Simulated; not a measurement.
The cell of GeO2 (P3_121, No. 152). Origin of the cell: the geometry relaxed with DFT PBE+D3(BJ), scalar-relativistic, plane waves, PAW.

```cif
data_structure
_symmetry_space_group_name_H-M 'P3_121'
_symmetry_Int_Tables_number 152
_cell_length_a 4.9955
_cell_length_b 4.9955
_cell_length_c 5.7220
_cell_angle_alpha 90.000
_cell_angle_beta 90.000
_cell_angle_gamma 120.000
_cell_volume 123.66
loop_
_atom_site_label
_atom_site_type_symbol
_atom_site_symmetry_multiplicity
_atom_site_Wyckoff_symbol
_atom_site_fract_x
_atom_site_fract_y
_atom_site_fract_z
_atom_site_occupancy
Ge1 Ge 3 a 0.44974 0.00000 0.33333 1
O1 O 6 c 0.39193 0.30617 0.24638 1
```

At each point the valence sum V of a Li+ ion is computed from the anions within 5 Å (s = exp((R0 − d)/b), R0 fitted to published crystal structures with b = 0.37 Å; R0: Li+–O 1.449 Å). Points too close to the other cations are excluded (2.0 Å from Ge). Li+ is a guest here, not part of the formula. This is an empirical screen for pathways, not an energy calculation.

Question: Along which directions could Li+ move by this screen?

Answer: Already below about 0.06 v.u. the regions form one-dimensional channels along [001]. From a mismatch of about 0.55 v.u. the regions form a three-dimensional network. These are grid estimates, good to about 0.1 v.u.

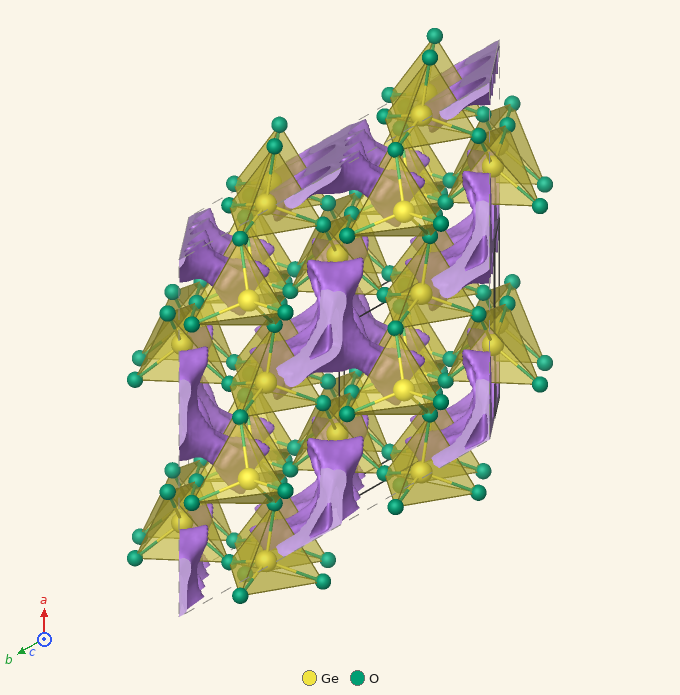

Bond-valence mismatch map for Li+ in GeO$_{2}$ (P3_121): the purple surface encloses the points where |V − 1| < 0.1 v.u. (2×2×2 cells, view nearly along [001]). Pale faces close the region where the drawn box cuts it. At this level they form one-dimensional channels along [001].

Cost: the PBE+D3(BJ) cell relaxation behind this (9 atoms in its input) took 71 s of wall time on 2 threads of Arm Neoverse V1, with a peak memory of 0.43 GiB. The command was `dft run input.yaml --threads 2 --pin off --max-ram 6144MiB --backend cpu --events-out ev --progress --plain --runs-dir out`. The host was shared, so the time is rough. The program was a development build.
